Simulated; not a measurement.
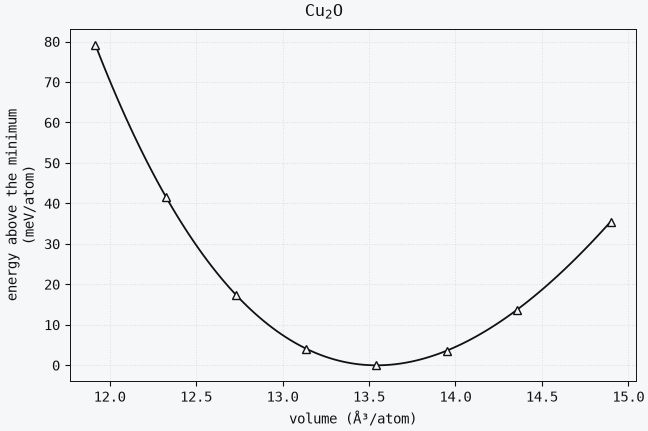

Plotted: energy above the minimum against volume for Cu₂O, space group Pn-3m (No. 224).

Structure:
```yaml
crystal:
  lattice:
    - [4.33138, 0.00000, 0.00000]
    - [0.00000, 4.33138, 0.00000]
    - [0.00000, 0.00000, 4.33138]
  atoms:
    - { symbol: Cu, position: [0.25000, 0.25000, 0.25000] }
    - { symbol: Cu, position: [0.25000, 0.75000, 0.75000] }
    - { symbol: Cu, position: [0.75000, 0.75000, 0.25000] }
    - { symbol: Cu, position: [0.75000, 0.25000, 0.75000] }
    - { symbol: O, position: [0.00000, 0.00000, 0.00000] }
    - { symbol: O, position: [0.50000, 0.50000, 0.50000] }
```

How it was computed, with an electronic-structure code: third-order Birch-Murnaghan fit to density functional energies at scaled volumes of the given relaxed cell, shape and atoms relaxed at each volume (as far as symmetry leaves them free); energies count from the fitted minimum; plane waves with PAW datasets, Γ-centred k mesh. Level: PBE, no spin polarisation. Hubbard U_eff: Cu d 4 eV.

```csv
setting,value
wave cutoff,420 eV
k mesh,6×6×6
occupations,Gaussian
smearing width,0.02 eV
```

This calculation gives: equilibrium volume 13.54 Å³/atom and bulk modulus 101 GPa.

Now the level changes from PBE, Hubbard U_eff: Cu d 4 eV to PBEsol. The second calculation uses k mesh 8×8×8. What happens?

The equilibrium volume falls from 13.54 to 12.55 Å³/atom (−7.3 %) and the bulk modulus rises from 101 to 131 GPa (+30 %).

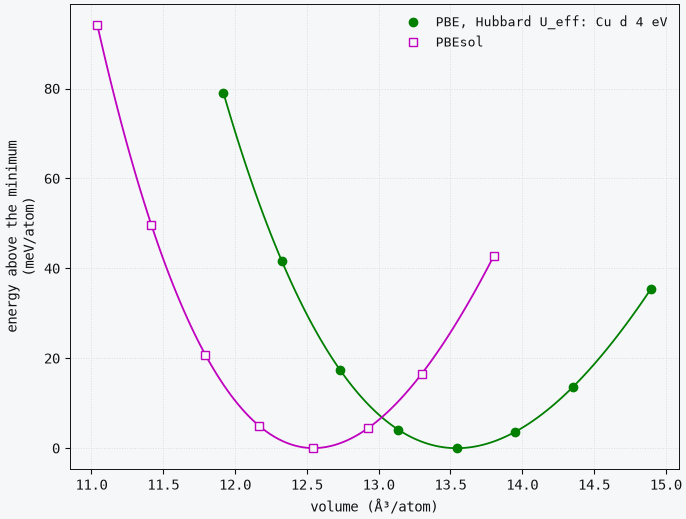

The two results together.

For PBE, Hubbard U_eff: Cu d 4 eV, limits of the calculation: a crossing between the sampled k points may be missed.

For PBEsol, limits of the calculation: a crossing between the sampled k points may be missed.

V0 and the bulk modulus come from third-order Birch–Murnaghan fits.

Wall times with 6 atoms in the input, where recorded: PBEsol single point (7 runs), 3.2 to 4.2 s each on one thread; PBE+U single point (7 runs), 3.9 to 6 s each on 2 threads; PBE+U cell relaxation, 37 s on 2 threads; PBEsol cell relaxation, 72 s on one thread. They ran on various Arm Neoverse and Intel Xeon processors. Launch command of the longest: `dft run input.yaml --threads 1 --pin off --max-ram 2560MiB --backend cpu --events-out ev --progress --plain --runs-dir out`. The times give a sense of scale, and aren't a controlled comparison. The hosts were shared with other jobs. The program was a development build.
